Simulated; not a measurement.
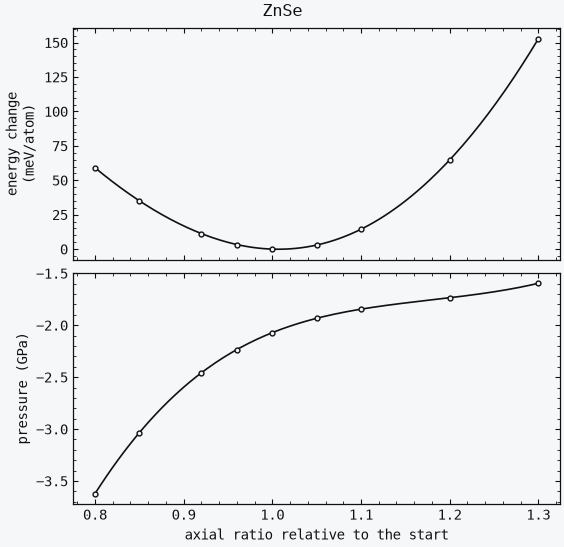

Plotted: energy change and pressure against relative axial ratio for ZnSe, space group P4/nmm (No. 129).

Structure:
```
CELL_PARAMETERS angstrom
4.10770 0.00000 0.00000
0.00000 4.10770 0.00000
0.00000 0.00000 6.07035
ATOMIC_POSITIONS crystal
Zn 0.00000 0.00000 0.00000
Zn 0.50000 0.50000 0.00000
Se 0.00000 0.50000 0.24628
Se 0.50000 0.00000 0.75372
```

Calculation: deformation of a crystal at fixed volume, lengths along the axis scaled against those across it, fractional coordinates fixed, by plane-wave density functional theory with PAW datasets, free energies less that of the undisturbed cell, pressure positive in compression; scalar-relativistic. Level: PBE with D3(BJ), no spin polarisation.

wave cutoff 420 eV; k mesh 8×8×6; occupations Gaussian; smearing width 0.05 eV; k shift (0, 0, 0) (mesh steps); start as given; path tetragonal; axis direction (0, 0, 1) (Cartesian unit vector).

Q: At which relative axial ratio is the energy change least?

A: The lowest computed point is at relative axial ratio 1.00 (0 meV/atom), and no other minimum shows.

Q: Read off the course of the pressure.

A: It rises from −3.622 GPa at relative axial ratio 0.80 to −1.596 GPa at 1.30.

Keep in mind: reference crystal is not relaxed; the atomic fractions, and in a volume scan the shape, are frozen while scaling, which makes layered, chain and framework solids too stiff.

Time and hardware: 9 of the runs behind this (PBE+D3(BJ) single point; inputs of 4 atoms) took 3.4 to 4.3 s of wall time each (median 3.7 s), on one thread (processor not recorded). The program was a development build.
